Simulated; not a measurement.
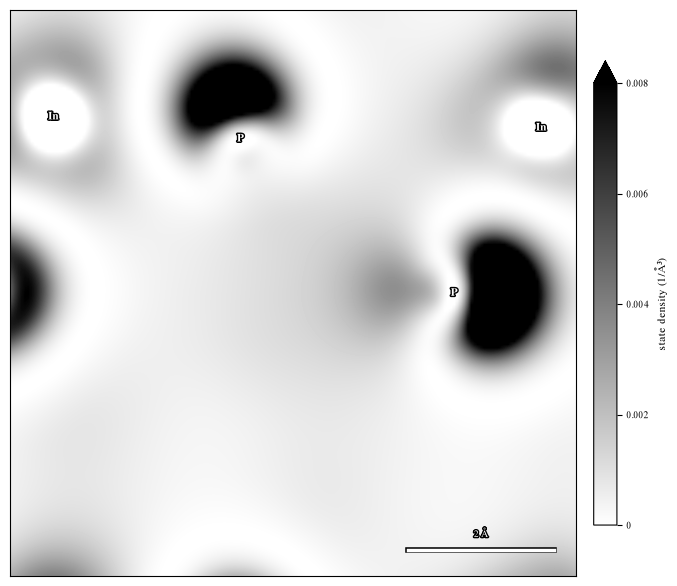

Figure 1: An indium vacancy in InP (48-site supercell, relaxed). Density of the Kohn–Sham states between +0.61 and +0.71 eV from the Fermi level, scaled to one electron: a map on a plane through the defect site (centre) and two of its neighbours; periodic copies of the defect may show near the edges.

Host space group P6_3mc; k mesh 1×1×1 (Γ alone, too coarse to place levels well against the band edges), Gaussian smearing of 0.05 eV; spin-polarised. The host cell comes from a database of computed structures, not from a measurement. The defect started at one place with small seeded moments; other sites and spin states weren't tried.

These are results of an electronic-structure code, DFT PBE, scalar-relativistic, plane waves, PAW, not measurements.

Core electrons are frozen (PAW), so the fields are smoothed inside the atomic spheres.

### Is this a localised defect state, and where does it sit?

The summed density of these states is spread over much of the cell: about 15 % lies on the four atoms within 2.3 Å of the site, out of 47. Shares are sums over atomic cells sized by the Bader volumes. Projected on a minimal set of atomic orbitals, a measure other than the cells, its character is In 5s (55 %), P 3s (35 %) and P 3p (10 %). The window holds 2 spin-orbitals, empty. The perfect supercell's gap on this k mesh is 0.6 eV (semilocal functionals narrow gaps, and a coarse mesh can miss the band edges).

Run times: 8.1 s (state densities), 2.2 s (perfect supercell) and 55 s (neutral defect), on 8 threads of Intel(R) Xeon(R) 6975P-C (Granite Rapids) (shared host).
